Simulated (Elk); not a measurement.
## Energy of AgRh along an even scaling of the cell

System: AgRh (P-6m2, 2 atoms in the cell).
Method: Kohn-Sham DFT of a periodic cell, PBEsol, APW+lo converged, no spin polarisation (Elk 11.2.3 (patched build)).

The 6 runs differ only in the geometry, by an even scaling of the cell at fixed fractional positions. The structure derives from a Materials Project entry.

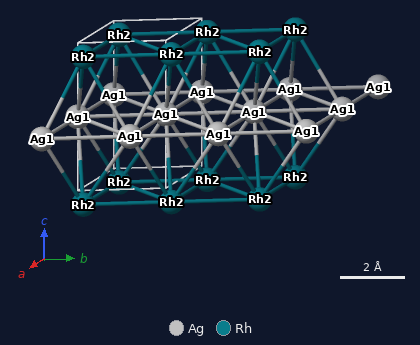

Figure 1. The structure of run 4 (ball-and-stick view of the cell of the calculation, repeated 2 × 3 × 1, seen slightly off an axis; atoms are numbered from 1 in the order of the input). An atom can appear more than once, as a periodic image.

**Input of run 4**
```
tasks
  0

xctype
  22

rgkmax
  10.0

gmaxvr
  20.0

lmaxapw
  10

lmaxo
  10

nrmtscf
  1.5

nxlo
  2

lorbcnd
  .true.

nempty
  8

epspot
  1e-06

epsengy
  1e-05

maxscl
  120

stype
  3

swidth
  0.001837466

tforce
  .true.

sppath
  './'

avec
  5.28364279884 0.00000000000 0.00000000000
  -2.64182139952 4.57576888840 0.00000000000
  0.00000000000 0.00000000000 9.14712099212

atoms
  2
  'Ag.in'
  1
  0.0000000000 0.0000000000 0.5000000000   0.000 0.000 0.000
  'Rh.in'
  1
  0.6666666667 0.3333333333 0.0000000000   0.000 0.000 0.000

ngridk
  11 11 6
```

Command:
```bash
OMP_NUM_THREADS=2 elk
```

Run 3 differs from it as follows:
```diff
-  5.28364279884 0.00000000000 0.00000000000
-  -2.64182139952 4.57576888840 0.00000000000
-  0.00000000000 0.00000000000 9.14712099212
+  5.21365253408 0.00000000000 0.00000000000
+  -2.60682626704 4.51515554104 0.00000000000
+  0.00000000000 0.00000000000 9.02595280464
```

**Results, with one run withheld**

| run | volume per atom (Å³) | free energy per atom, from the lowest run given (meV) |
| --- | --- | --- |
| 1 | 15.100 | 0.00 |
| 2 | 15.421 | 5.70 |
| 3 | 15.743 | ? |
| 4 | 16.385 | 60.85 |
| 5 | 16.707 | 89.32 |
| 6 | 17.028 | 121.68 |

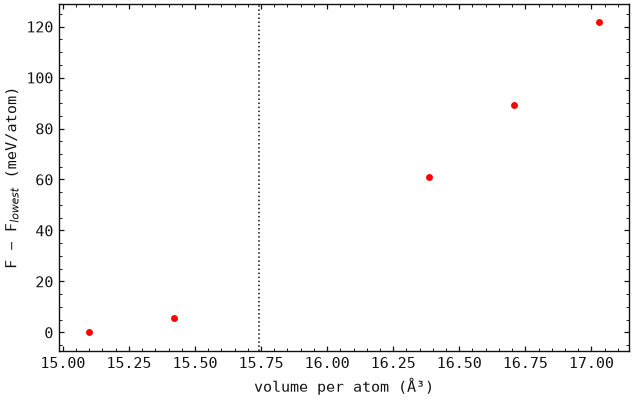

Figure 2. Free energy per atom of the runs given; the dotted line marks run 3.

Fit the runs given and predict run 3.

A cubic polynomial in V^(−2/3) (the Birch–Murnaghan form), fitted to the 5 runs given, misses them by at most 0.01 meV per atom. With x = V^(−2/3) − 0.15684 Å⁻², it reads F = 39.385 − 10523 x + 6.7496e+05 x² + 3.1874e+06 x³ (meV per atom). At run 3 it gives 18.36 meV per atom, and the run itself gives 18.36. The fit has no minimum inside this range.

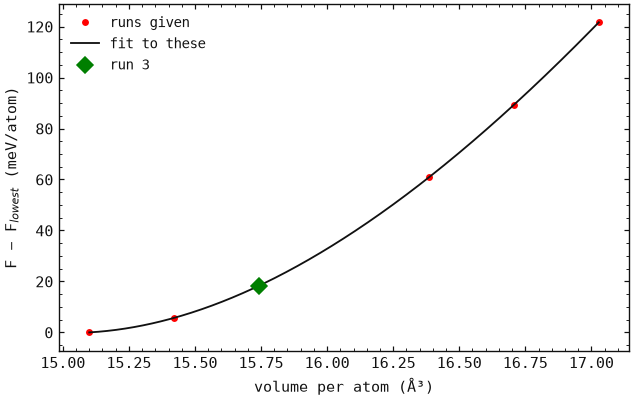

Figure 3. The fit and the withheld run.

**End of the output (run 3)**
```
[...]

Charges :
 core                        :    56.00000000
 valence                     :    36.00000000
 interstitial                :    2.709853653
 muffin-tins (core leakage)
  species : 1 (Ag)
   atom 1                    :    45.72657880     ( -0.1133928823E-05)
  species : 2 (Rh)
   atom 1                    :    43.56356755     ( -0.1091542227E-05)
 total in muffin-tins        :    89.29014635
 total calculated charge     :    92.00000426
 total charge                :    92.00000000
 error                       :   0.4257429737E-05

┌──────────────────────────────┐
│ Self-consistent loop stopped │
└──────────────────────────────┘

Wrote STATE.OUT

Warning : forces can be off the total's slope at a low rgkmax or by a GGA

Forces :
 species :    1 (Ag)
  atom :    1
   Hellmann-Feynman          :     0.00000000    0.00000000    0.00000000
   IBS                       :    -0.00000000   -0.00000000    0.00000000
   total force               :    -0.00000000    0.00000000    0.00000000
   total magnitude           :     0.00000000
 species :    2 (Rh)
  atom :    1
   Hellmann-Feynman          :     0.00000000    0.00000000    0.00000000
   IBS                       :    -0.00000000    0.00000000    0.00000000
   total force               :     0.00000000    0.00000000    0.00000000
   total magnitude           :     0.00000000
```

The program warns: forces can be off the total's slope: 2 to 8 per cent in diamond at rgkmax 7 and under, 4e-4 Ha/bohr in iron by PBE: check them with a larger rgkmax.

Time and hardware: 6 timed runs behind this (PBEsol equation of state; inputs of 2 atoms) needed 4 to 4.4 min of wall time each (median 4.2 min), on 2 threads of Arm Neoverse V2. The hosts were shared with other jobs, which can slow a run.
